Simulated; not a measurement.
## Band-structure calculation of CaFeO₂ (part 2 of 2)

Continued. System: CaFeO₂ (P4/mmm, 4 atoms in the cell). Method: DFT PBE+U, scalar-relativistic, plane waves, PAW, Ueff = 5.3 eV on Fe d, spin-polarised; cutoff 420 eV, 12×12×12 k-mesh, Gaussian smearing of 0.1 eV, collinear spins. The structure derives from an entry of the Crystallography Open Database.

What the program printed, continued
```
--- Per-component energies (eV) ---
  E_band       = -413.356470
  E_kinetic    = 975.058264
  E_local      = -3969.985987  (includes V_loc(G=0)·N_el)
  E_nonlocal   = 389.161283
  E_hartree    = 1578.397387
  E_xc         = -402.735534
  E_vxc        = -511.359310  (∫ρ·V_xc dr)
  E_hubbard    = 1.338943  (on-site DFT+U / exact-exchange correction)
  E_vhub       = -13.765492  (the Hubbard potential's part of the band-sum identity)
  E_paw        = -2544.654744  (= ΣΔE_a)
  E_vpaw       = -439.259443  (= ΣTr[D̂ρ^β])
  E_aug_tail   = 0.006331  (compensation charges beyond the density's cutoff)
  E_ewald      = -3459.548833
  E_smearing   = -0.001343  (= −TS)
  E_closure    = 0.000000  (closes the sum)
  Σ components = -7432.964234   (vs F -7432.964234, Δ=0.00e0)
--- Forces (eV/Å), atoms counted from 1 ---
  atom   1  Ca     0.00000000    -0.00000000    -0.00000000
  atom   2  Fe     0.00000000     0.00000000     0.00000000
  atom   3  O     -0.00000000    -0.00000000    -0.00000000
  atom   4  O      0.00000000    -0.00000000     0.00000000
  max |Σ_I F_I| component: 5.05e-29 eV/Å
--- Stress (GPa, compression-positive) ---
       21.278648       0.000000       0.000000
        0.000000      21.278648       0.000000
        0.000000       0.000000       3.096953
  P = ⅓ Tr σ = 15.2181 GPa (152.181 kbar)
--- Band table (eV; the first three rows and the last of 392) ---
  k-point 0 ↑: bands = ["-78.1105", "-44.4668", "-44.4668", "-43.5289", "-28.3295", "-9.3771", "-9.3771", "-9.1483", "-7.6142", "-6.7178", "5.1142", "5.5632", "5.5632", "6.0554", "6.5039", "6.5039", "7.0434", "8.3784", "9.2634", "9.3212", "9.3212", "12.8793", "15.0438", "16.2447", "16.9015", "17.5418", "17.5418", "21.3169", "22.5999"]
  k-point 1 ↑: bands = ["-78.1104", "-44.4667", "-44.4667", "-43.5298", "-28.3256", "-9.3716", "-9.3716", "-9.2512", "-7.5154", "-6.7051", "5.1198", "5.5385", "5.5385", "6.0734", "6.4926", "6.4926", "7.0430", "8.2376", "9.1209", "9.2958", "9.2958", "13.0572", "15.2162", "16.4200", "16.9144", "17.6284", "17.6284", "21.4064", "22.5856"]
  k-point 2 ↑: bands = ["-78.1104", "-44.4666", "-44.4666", "-43.5321", "-28.3148", "-9.4880", "-9.3565", "-9.3565", "-7.2889", "-6.6701", "5.1352", "5.4741", "5.4741", "6.1030", "6.4563", "6.4563", "7.0420", "7.9205", "8.7600", "9.2318", "9.2318", "13.5146", "15.7155", "16.8680", "16.9506", "17.8678", "17.8678", "21.6211", "22.5377"]
  k-point 195 ↓: bands = ["-73.8983", "-40.0799", "-40.0799", "-39.9905", "-28.2566", "-9.6405", "-9.4097", "-9.4097", "-6.2755", "-6.2755", "4.7055", "6.7395", "6.9357", "7.5446", "7.5446", "10.2469", "10.6848", "12.0273", "15.3343", "15.3963", "15.3963", "16.8059", "16.8059", "17.6578", "17.7877", "18.3321", "20.3180", "21.7383", "22.9231"]
Occupation matrices written to [file]
--- Löwdin populations: 4 sites ---
  site symbol       q [e]    m [muB]
     0     Ca      8.3556     0.0008
     1     Fe     14.8857     3.5843
     2      O      7.1488     0.1717
     3      O      7.1488     0.1717
  spilling = 0.012133 (of n_electrons = 38.000000)
--- Bader charges: 4 sites ---
  site symbol  charge [e]  shift [e]    m [muB]
     0     Ca      1.5183     0.0001     0.0008
     1     Fe      1.2332     0.0023     3.6105
     2      O     -1.3758     0.0011     0.1632
     3      O     -1.3758     0.0011     0.1632
  estimated error of the sums over rays = 4.3e-4 e
```

File bader_charges.tsv
```
# site	symbol	x_ang	y_ang	z_ang	partial_charge_e	electrons	volume_ang3	relative_density_drop	shared_charge_e	partial_wave_shift_e	spin_moment_mub
# quadrature_error_electrons = 4.3e-4
0	Ca	1.9204	1.9204	1.6124	1.51834	18.48166	11.38	-	1.51834	0.00012	0.00081
1	Fe	0.0000	0.0000	0.0000	1.23319	24.76681	11.37	-	1.23319	0.00227	3.61048
2	O	1.9204	0.0000	0.0000	-1.37576	9.37576	12.41	-	-1.37576	0.00107	0.16320
3	O	0.0000	1.9204	0.0000	-1.37576	9.37576	12.41	-	-1.37576	0.00107	0.16320
```

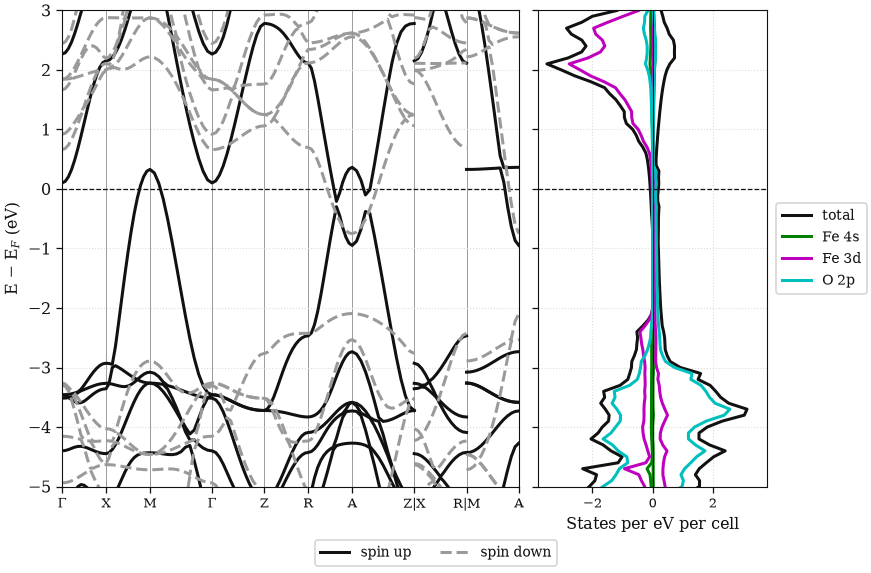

Fig. 1: Band structure along Γ–X–M–Γ–Z–R–A–Z|X–R|M–A and density of states (projected on Löwdin-orthogonalised atomic shells), with energies from the Fermi level. Bands cross the Fermi level: a metal at this level of theory.

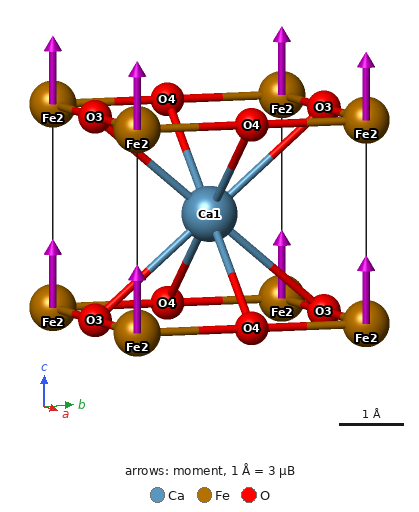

Fig. 2: Magnetic moments of the sites as pink arrows (ball-and-stick view of the cell of the calculation, seen slightly off an axis; atoms are numbered from 1 in the order of the input); small moments hardly show. The run is collinear, so the axis drawn is arbitrary. Site moments: Fe2 (3.26 μB); O3, O4 (0.11 μB). They are counted near the atoms and needn't add up to the moment of the cell.

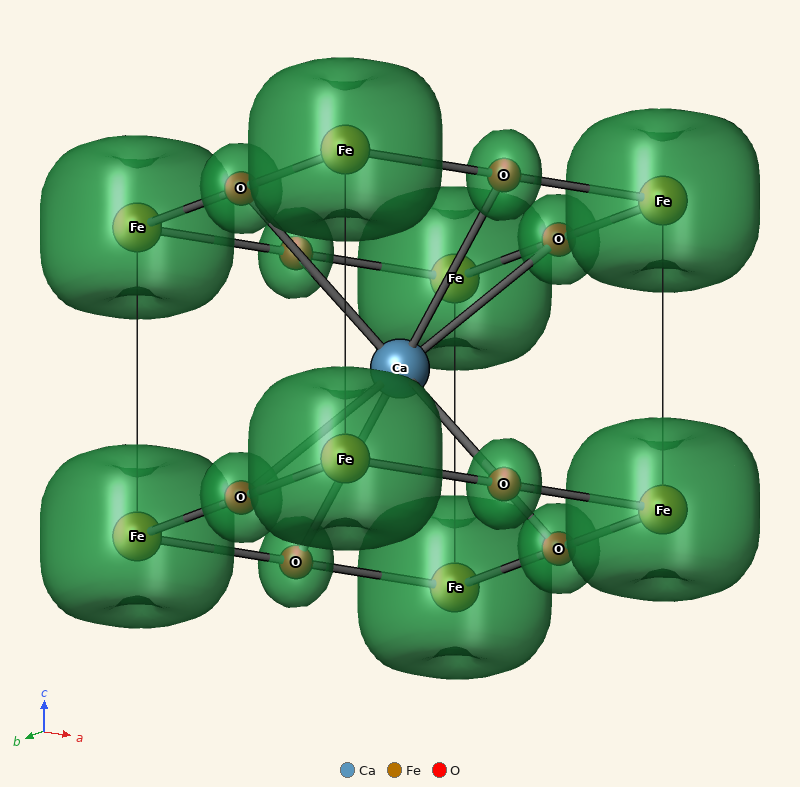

Fig. 3: Isosurfaces of the magnetisation density (up minus down) at +0.1 (green) and −0.1 e/Å³ (red), seen at an oblique angle. Sticks mark near contacts. The outline is the cell set on symmetry axes. The cell of the calculation (4 atoms) carries 3.9 μB net. Only one sign reaches the isovalue. The fields are those of the smooth PAW valence density.

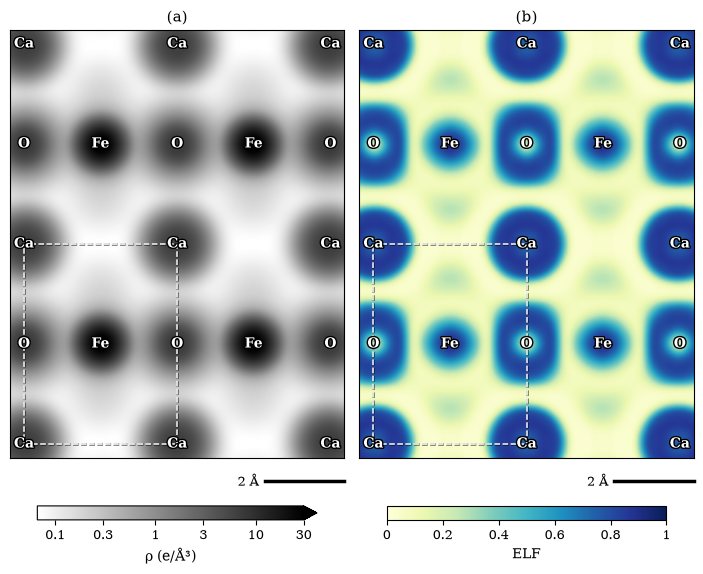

Fig. 4: (a) valence charge density (pseudo); (b) ELF on the (011̄) plane of the conventional cell. The plane passes through Ca, Fe and O nuclei. Fe–O (1.92 Å): ρ at the midpoint is about 0.72 e/Å³; the ELF is about 0.20 at the midpoint; a polar contact without a shared pair, in a metal. Ca–O (2.51 Å): the density is about 0.2 e/Å³ at the midpoint; the ELF is about 0.05 at the midpoint (a polar contact without a shared pair, in a metal). Away from the nuclei the density in this plane falls to 0.07 e/Å³ at its lowest. The strong features right at Ca and Fe lie inside the PAW spheres (semicore, d or f shells) and say nothing about bonding.

This output came from the following input.

Input file
```yaml
crystal:
  lattice:
    - [3.8407979932, 0.0, 0.0]
    - [0.0, 3.8407979932, 0.0]
    - [0.0, 0.0, 3.2247020681]
  atoms:
    - { symbol: Ca, position: [0.5, 0.5, 0.5] }
    - { symbol: Fe, position: [0.0, 0.0, 0.0], spin: 4.0 }
    - { symbol: O, position: [0.5, 0.0, 0.0] }
    - { symbol: O, position: [0.0, 0.5, 0.0] }
basis:
  ecutwfc: 420
kpoints:
  mp_grid: { grid: [12, 12, 12] }
  band_path:
    path:
      - [[0.0, 0.0, 0.0], [0.0, 0.5, 0.0], [0.5, 0.5, 0.0], [0.0, 0.0, 0.0], [0.0, 0.0, 0.5], [0.0, 0.5, 0.5], [0.5, 0.5, 0.5], [0.0, 0.0, 0.5]]
      - [[0.0, 0.5, 0.0], [0.0, 0.5, 0.5]]
      - [[0.5, 0.5, 0.0], [0.5, 0.5, 0.5]]
    npoints: 14
hamiltonian:
  xc: pbe
  hubbard: { sites: [{ species: Fe, l: d, u_eff: 5.3 }] }
scf:
  occupations: { method: gaussian, width: 0.1 }
  n_extra_bands: 10
output:
  forces: true
  stress: true
  eigenvalues: true
  populations: true
  dos: { projected: true, de: 0.02, nscf_kmesh: { grid: [18, 18, 18] } }
  bader: true
  write_density: true
  write_potential: true
  elf: true
  volumetric_format: npy
magnetization:
  spin_polarized: true
```

Command:
```bash
dft run input.yaml --threads 1 --pin off --max-ram 2560MiB --backend cpu --events-out ev --progress --plain --runs-dir out
```

Summary

- outcome: converged
- space group (tolerance 0.01 Å): P4/mmm (123)
- electrons treated: 38
- free energy: −7432.9642 eV
- Fermi energy: 12.779 eV
- gap on the k-point mesh: none (metallic)
- net moment of the cell: 3.94 μB
- integrated absolute moment: 3.98 μB
- pressure: 15.22 GPa
- largest force (length of the vector): under 0.001 eV/Å
- hardware: 1 thread of Arm Neoverse V1, 24 GiB of memory available, shared host
- wall time: 3.1 min
- peak memory: 1.3 GiB

Notes

The electronic state found may not be the lowest one. Notes on the run: the search outside the symmetry group is no proof of a minimum.
